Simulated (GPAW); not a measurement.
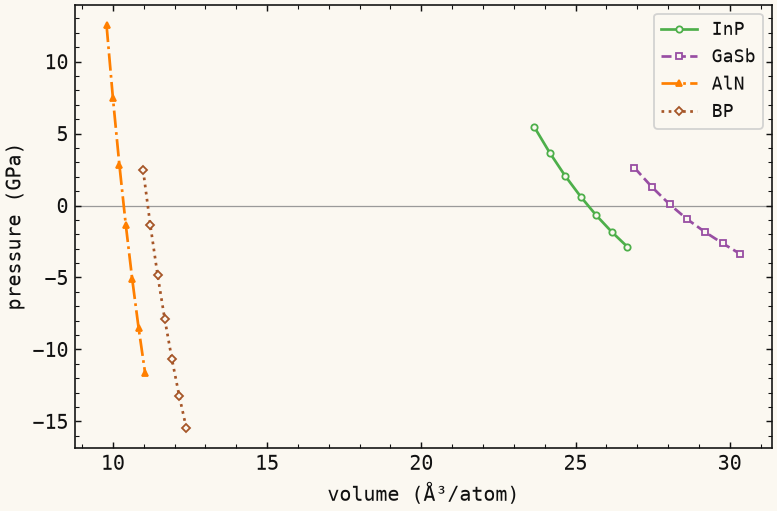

Pressure against volume, with one curve for each compound, for AlN, BP, GaSb and InP (all in space group F-43m (No. 216)).

Settings that differ: InP: wave cutoff 600 eV, k mesh 6×6×6; GaSb: wave cutoff 600 eV, k mesh 6×6×6; AlN: wave cutoff 800 eV, k mesh 10×10×10; BP: wave cutoff 800 eV, k mesh 10×10×10.

The fitted equilibrium volumes, smallest first, are AlN 10.366, BP 11.136, InP 25.418, GaSb 28.104 Å³/atom. The fitted bulk moduli, smallest first, are GaSb 53.7, InP 65.2, BP 179.0, AlN 201.6 GPa. For InP, the pressure falls from 5.48 GPa at volume 23.66 Å³/atom to −2.86 GPa at 26.68 Å³/atom, and changes sign near 25.41 Å³/atom. For GaSb, the pressure falls from 2.63 GPa at volume 26.91 Å³/atom to −3.37 GPa at 30.34 Å³/atom, and changes sign near 28.10 Å³/atom. For AlN, the pressure falls from 12.56 GPa at volume 9.79 Å³/atom to −11.61 GPa at 11.04 Å³/atom, and changes sign near 10.35 Å³/atom.

Computed with GPAW 26.7.0: PAW DFT in plane waves, on a grid or in atomic orbitals, no spin polarisation; energies at scaled volumes of the given cell, shape and fractions fixed, counted from the fit's minimum, third-order Birch-Murnaghan fit. Level: RPBE with D4.

occupations Fermi–Dirac; smearing width 0.05 eV; potentials GPAW PAW data sets (gpaw data 1.2.1).

One of the inputs:
```
from ase import Atoms
from ase.calculators.mixing import SumCalculator
from ase.eos import EquationOfState
from ase.io import Trajectory
from ase.units import GPa
from dftd4.ase import DFTD4
from gpaw import GPAW, PW

atoms = Atoms(['Al', 'N'],
              cell=[[0.0, 2.1839935596, 2.1839935596],
                    [2.1839935596, 0.0, 2.1839935596],
                    [2.1839935596, 2.1839935596, 0.0]],
              scaled_positions=[[0.0, 0.0, 0.0],
                                [0.25, 0.25, 0.25]],
              pbc=True)

traj = Trajectory('eos.traj', 'w')
volumes, energies = [], []
for x in [0.94, 0.96, 0.98, 1.0, 1.02, 1.04, 1.06]:
    a = atoms.copy()
    a.set_cell(atoms.cell * x**(1 / 3), scale_atoms=True)
    calc = GPAW(mode=PW(800),
                xc='RPBE',
                kpts={'size': (10, 10, 10), 'gamma': True},
                occupations={'name': 'fermi-dirac', 'width': 0.05},
                nbands=11,
                convergence={'density': 1e-05, 'energy': 1e-05},
                maxiter=150,
                txt=f'eos-{x:.2f}.txt')
    a.calc = SumCalculator([calc, DFTD4(method='rpbe')])
    energies.append(a.get_potential_energy())
    volumes.append(a.get_volume())
    p = -a.get_stress()[:3].mean() / GPa
    calc.write(f'eos-{x:.2f}.gpw')
    traj.write(a)
    print(f'{x:.2f} {volumes[-1]:10.4f} A^3 {energies[-1]:14.6f} eV {p:9.3f} GPa', flush=True)

v0, e0, B = EquationOfState(volumes, energies, eos='birchmurnaghan').fit()
print(f'V0 = {v0:.4f} A^3, E0 = {e0:.6f} eV, B0 = {B / GPa:.2f} GPa')
```

Launched with:
```bash
OMP_NUM_THREADS=1 python run.py
```

Timing: 4 timed runs behind this (RPBE+D4 equation of state; inputs of 2 atoms) took 35 s to 2 min of wall time each, on one thread of various Arm Neoverse and Intel Xeon processors. The hosts were shared with other jobs.
